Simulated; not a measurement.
Ta₂O₅

Input file:

```
crystal:
  lattice:
    - [6.0882884934, 0.0, 5.62588e-05]
    - [0.0, 3.7035736562, 0.0]
    - [-6.15025e-05, 0.0, 7.1658822356]
  atoms:
    - { symbol: Ta, position: [-0.021540055, 0.0, -0.0143259176] }
    - { symbol: Ta, position: [0.0322537581, 0.0, 0.4856741893] }
    - { symbol: Ta, position: [0.5322528597, 0.0, 0.229752516] }
    - { symbol: Ta, position: [0.478460949, 0.0, 0.729752898] }
    - { symbol: O, position: [-0.0515299335, 0.5, -0.0589418264] }
    - { symbol: O, position: [0.0622445764, 0.5, 0.4410590676] }
    - { symbol: O, position: [0.562241386, 0.5, 0.2743695331] }
    - { symbol: O, position: [0.4484734162, 0.5, 0.7743700371] }
    - { symbol: O, position: [0.255355344, 0.0, 0.1077154319] }
    - { symbol: O, position: [0.8659709853, 0.0, 0.2460547331] }
    - { symbol: O, position: [0.7553591348, 0.0, 0.607715501] }
    - { symbol: O, position: [0.365972481, 0.0, 0.4693750342] }
    - { symbol: O, position: [0.1447438466, 0.0, 0.7460548747] }
    - { symbol: O, position: [0.6447422513, 0.0, 0.969374928] }
basis:
  ecutwfc: 420
kpoints:
  mp_grid: { grid: [6, 8, 4] }
hamiltonian:
  xc: pbesol
scf:
  occupations: { method: gaussian, width: 0.02 }
output:
  forces: true
  stress: true
  eigenvalues: true
  write_density: true
  write_potential: true
  elf: true
  volumetric_format: npy
relax:
  adjacent_minimum: "off"
  f_tol: 0.01
  max_steps: 30
  cell: { stress_tol: 0.1, fix: [volume] }
```

Launched as:

```sh
dft run input.yaml --threads 4 --pin off --max-ram 10240MiB --backend cpu --events-out ev --progress --plain --runs-dir out
```

Below, planes, directions and counts refer to the conventional cell (a = 6.11 Å, b = 7.16 Å, c = 3.69 Å, α = 90.00°, β = 90.00°, γ = 90.00°).

The fields are those of the run's last geometry, not of the input's.

Space group Pbam; a structure from a database of computed crystals, not necessarily the ambient phase; changed on purpose from its base cell (volume × 0.94, shape and atoms relaxed); computed pressure about 13 GPa in this cell.

All numbers below come from an electronic-structure code, DFT PBEsol, scalar-relativistic, plane waves, PAW.

Core electrons are frozen (PAW), and the valence fields are smoothed inside the atomic spheres.

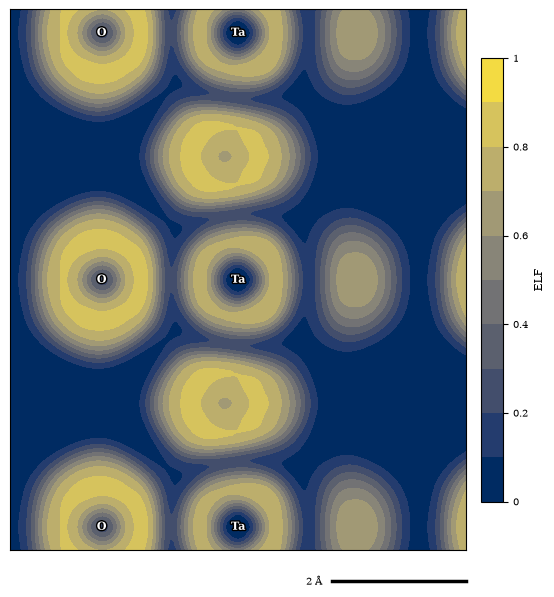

Figure 1. Electron localisation function on the (010) plane of the conventional cell.

**What does the map show?**

Atoms in the plane: Ta and O.
Atoms just off the plane (O, 0.4 Å away) can leave unmarked features too.
Ta–O (2.04 Å): the ELF peaks at about 0.85 in the valence shell of O, 0.6 Å from its nucleus, and drops to about 0.20 between the two atoms; no localised pair shows between them.
The features right at Ta lie inside the PAW spheres, where the map follows smoothed inner orbitals and isn't to be read closely.

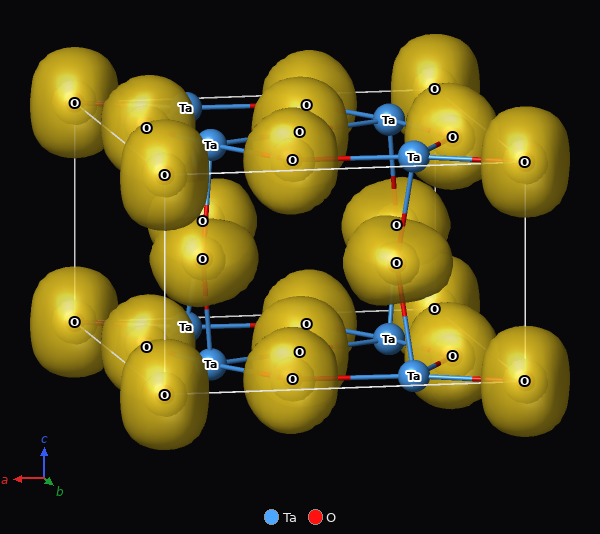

Figure 2. Isosurface of the ELF at 0.7 (yellow), seen at an oblique angle. Core shells and regions of very low density are left out. Sticks mark near contacts.

**Describe the localisation domains.**

The surface consists of ten regions wrapped around O (the valence shell of each), counted in one cell of 14 atoms. Any copies at cell faces, edges or corners count once.


Ta–O (1.89 Å): the ELF peaks at about 0.80 in the valence shell of O, 0.5 Å from its nucleus, and drops to about 0.25 between the two atoms: no shared electron pair shows on this line. Ta–O (1.99 Å): the ELF peaks at about 0.85 in the valence shell of O, 0.6 Å from its nucleus, and drops to about 0.20 between the two atoms (no shared electron pair shows on this line).

**Does the calculation make it a metal, or give it a gap?**

It is gapped, with a Kohn–Sham gap of 2.2 eV at the computed k-points, an upper bound to the gap of this method.

The PBEsol fixed-volume relaxation behind this (14 atoms in its input) took 50 s (wall time) on 4 threads of virtual AMD Turin (Zen 5), with a peak memory of 0.92 GiB. The host was shared with other jobs. The program was a development build.
